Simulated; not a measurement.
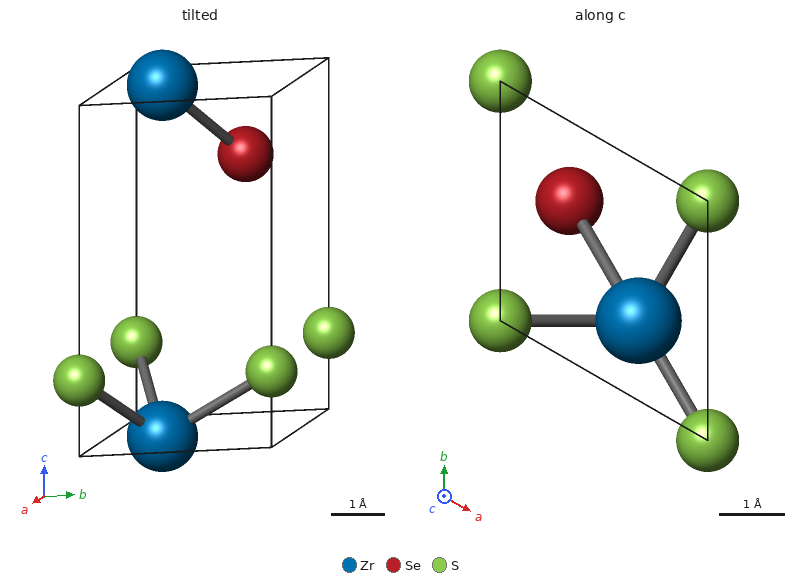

Shown here is a ball-and-stick view of the crystal, taken slightly off an axis and along the c axis. One conventional unit cell is framed, with atoms on its boundary repeated.

Cell constants: a = 3.74 Å, b = 3.74 Å, c = 6.79 Å, α = 90.00°, β = 90.00°, γ = 120.00°.

Q: Work out the formula from the picture.

A: ZrSeS. The cell holds 1 Zr, 1 Se, 1 S, counting shared atoms by their share.

Q: What is the Hermann-Mauguin symbol of the space group?

A: P3m1 (No. 156), with Zr on 1c, Se on 1b and S on 1a.

Q: In how many dimensions do the bonds extend?

A: The bonds build ZrSeS layers parallel to (001).

The structure was taken from a structure listed in the Materials Project. Earlier steps of the study may have refined or changed the cell and positions. It was run through an electronic-structure code as a DFT input.

A run of the calculation behind this (3 atoms in its input, 2 SCF iterations) took 33 s of wall time on one thread (processor not recorded). The program was a development build.
